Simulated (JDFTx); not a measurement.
**Energy of Dy along an even scaling of the cell**

System: Dy (Im-3m, 1 atom in the cell).
Method: Kohn-Sham DFT of a periodic cell, PBE, PseudoDojo-SR-PBE-0.4-3plus, no spin polarisation (JDFTx 1.7.0 (patched build)).

The 7 runs differ only in the geometry, by an even scaling of the cell at fixed fractional positions. The structure derives from a Materials Project entry.

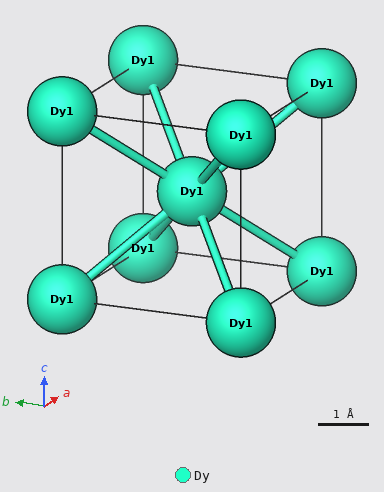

Figure 1. The structure of run 4 (ball-and-stick view of the cell 2 times as large as that of the calculation, set on its symmetry axes, seen at an oblique angle; atoms are numbered from 1 in the order of the input).

## Input of run 4
```
lattice \
   -3.7801744047     3.7801744047     3.7801744047 \
    3.7801744047    -3.7801744047     3.7801744047 \
    3.7801744047     3.7801744047    -3.7801744047
coords-type Lattice
ion Dy     0.0000000000     0.0000000000     0.0000000000 1

ion-species pseudo/Dy.upf
elec-cutoff 24
elec-ex-corr gga-PBE
kpoint-folding 9 9 9
elec-smearing Fermi 0.0018374661
elec-n-bands 11
electronic-SCF nIterations 100 energyDiffThreshold 1e-09
electronic-minimize nIterations 30 energyDiffThreshold 1e-7
forces-output-coords Cartesian

dump-name run.$VAR
dump End Ecomponents EigStats BandEigs Kpoints Forces Stress ElecDensity Dtot KEdensity
```

Command:
```bash
jdftx -c 1 -i Dy.in -o Dy.out
```

Run 5 differs from it as follows:
```diff
-   -3.7801744047     3.7801744047     3.7801744047 \
-    3.7801744047    -3.7801744047     3.7801744047 \
-    3.7801744047     3.7801744047    -3.7801744047
+   -3.8052094019     3.8052094019     3.8052094019 \
+    3.8052094019    -3.8052094019     3.8052094019 \
+    3.8052094019     3.8052094019    -3.8052094019
```

## Results, with one run withheld

| run | volume per atom (Å³) | free energy per atom, from the lowest run given (meV) | pressure (GPa) |
| --- | --- | --- | --- |
| 1 | 30.097 | 9.95 | 2.15 |
| 2 | 30.738 | 3.11 | 1.19 |
| 3 | 31.378 | 0.00 | 0.30 |
| 4 | 32.018 | 0.30 | −0.51 |
| 5 | 32.659 | ? | ? |
| 6 | 33.299 | 9.83 | −1.91 |
| 7 | 33.939 | 18.55 | −2.52 |

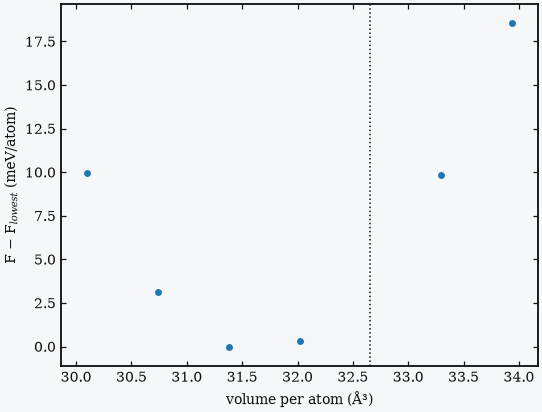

Figure 2. Free energy per atom of the runs given; the dotted line marks run 5.

Fit the runs given and predict run 5.

A cubic polynomial in V^(−2/3) (the Birch–Murnaghan form), fitted to the 6 runs given, misses them by at most 0.01 meV per atom. With x = V^(−2/3) − 0.09949 Å⁻², it reads F = −0.064315 − 853.13 x + 8.9733e+05 x² − 1.2675e+06 x³ (meV per atom). At run 5 it gives 3.67 meV per atom, and the run itself gives 3.66. The slope of the fit gives a pressure −dF/dV of −1.20 GPa there, and the run prints −1.25 GPa. The fit has its minimum at 31.639 Å³ per atom, where V d²F/dV² gives 40.3 GPa: the bulk modulus at this level, since symmetry fixes the shape and the positions.

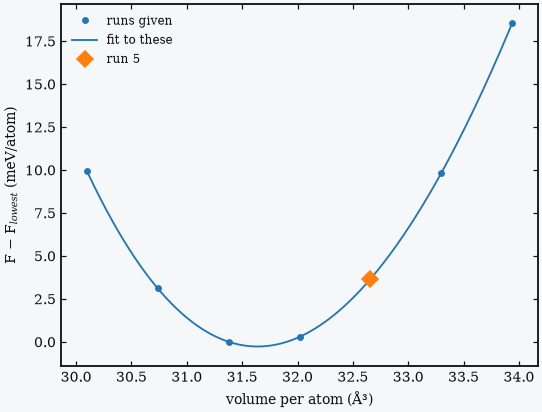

Figure 3. The fit and the withheld run.

## Some lines of the output (run 5)
```
[...]
unit cell volume = 220.392
     Etot =      -38.7765763733632554
        F =      -38.7773813370290554
	HOMO-LUMO gap: +0.002133
	Optical gap  : +0.006688 at state 16 ( [ +0.111111 +0.222222 +0.222222 ] spin 0 )
```

Notes: Points of doubt noted for this run: f electrons in core.

Cost: 7 timed runs behind this (PBE equation of state) took 9.9 to 11 s of wall time each (median 10 s), on one thread of Arm Neoverse V2. The hosts were shared with other jobs.
